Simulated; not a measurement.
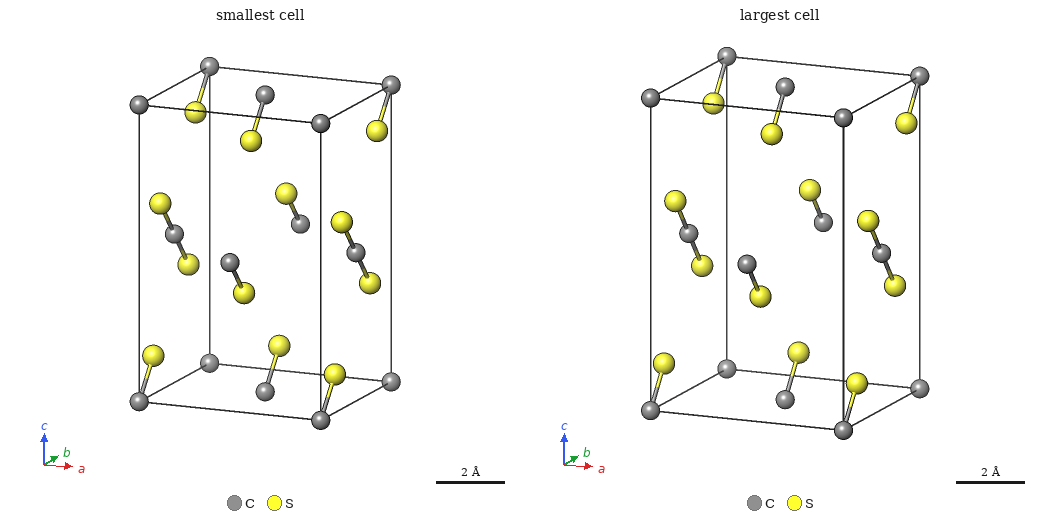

CS2, space group Cmce (No. 64), relaxed (cell and atoms, zero pressure) with four choices of dispersion term on top of PBEsol; the smallest and the largest of the relaxed conventional cells are drawn to one scale (sticks follow a distance rule). The start was a structure listed in the Materials Project. It needn't be the stable form of this composition.

Alike in all runs: unnamed code; functional PBEsol; potentials built-in PAW; cutoff 420 eV; k mesh 6 × 6 × 3 on the run's cell of 6 atoms; occupations fermi-dirac, width 0.05 eV; no spin polarisation; no spin-orbit coupling.

| level | volume (Å³/atom) | a (Å) | b (Å) | c (Å) | gap (eV) |
| --- | --- | --- | --- | --- | --- |
| D3(BJ) | 22.71 | 5.821 | 5.208 | 8.987 | 2.47 |
| none | 27.53 | 6.185 | 5.643 | 9.465 | 2.91 |
| D4 | ? | ? | ? | ? | ? |
| D3(BJ)-ATM | 23.01 | 5.850 | 5.232 | 9.023 | 2.50 |

Q: Fill in the row of D4.

A: Volume 23.46 Å³/atom; a 5.869 Å; b 5.273 Å; c 9.095 Å; gap 2.55 eV. That is between D3(BJ)-ATM and none in volume.

Q: Order the levels by the relaxed volume, smallest first.

A: D3(BJ) (22.71 Å³/atom), D3(BJ)-ATM (23.01 Å³/atom), D4 (23.46 Å³/atom), none (27.53 Å³/atom). Rows within a few tenths of a per cent can't be told apart.

Gaps are the least found on the k-mesh, which misses some points of high symmetry; where the band edges lie there, the true gap is smaller, at times by an eV.

Caveat: the plane-wave basis is chosen anew once the cell has moved, so the energies of steps on either side of that aren't comparable; the relaxed volumes lie -37 to -23 % from the starting cell; semilocal functionals give gaps below the measured ones.

Cost: 4 timed runs behind this (inputs of 6 atoms) took 1.8 to 2.2 min of wall time each, on one thread of Intel Xeon at 2.3 GHz. Among them: PBEsol cell relaxation, 1.8 min; PBEsol+D3(BJ) cell relaxation, 2 min; PBEsol+D4 cell relaxation, 2.2 min. Launch command: `dft run input.yaml --threads 1 --pin off --max-ram 3584MiB --backend cpu --events-out ev --progress --plain --runs-dir out`. The times give a sense of scale, and aren't a controlled comparison. The hosts were shared with other jobs. The program was a development build.
